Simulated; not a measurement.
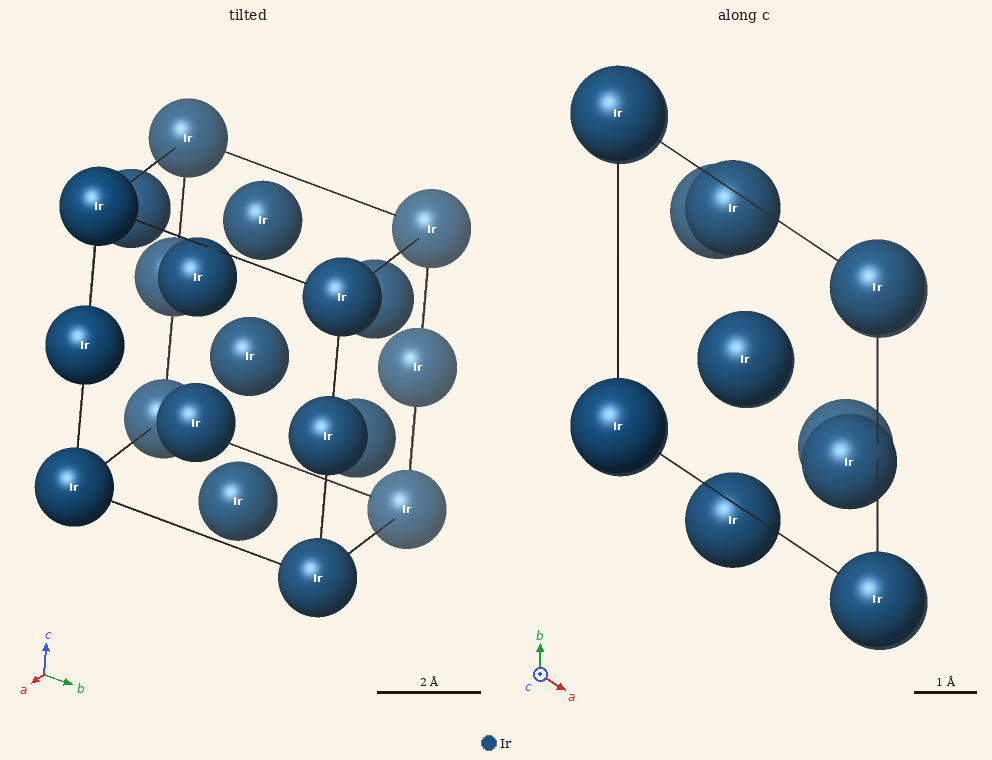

Figure: spheres-only view slightly off an axis and along the c axis. The unit cell is drawn as a box.

Cell dimensions are a = 5.24 Å, b = 5.24 Å, c = 5.50 Å, α = 105.21°, β = 105.21°, γ = 116.69°.

**Determine the atoms per cell.**

8 (iridium), counting shared atoms by their share.

**Identify the parent structure behind the distortion.**

It is a distorted form of a primitive hexagonal structure, space group P6_3/mmc (No. 194) within 0.45 Å: hexagonal close-packed (Mg type).

The structure was taken from a structure listed in the Materials Project. The cell was then strained or its atoms displaced on purpose. It was the input of a calculation with the program.

At this level of theory the cell isn't at rest (compressed, at 6 GPa and force components up to 3.7 eV/Å), so its distances can differ from those at equilibrium, the more so the softer the solid.

The PBE single point behind this (8 atoms in its input) took 67 s of wall time on one thread of Intel Xeon at 2.7 GHz, with a peak memory of 0.92 GiB. The host was shared, so the time is rough. The program was a development build.
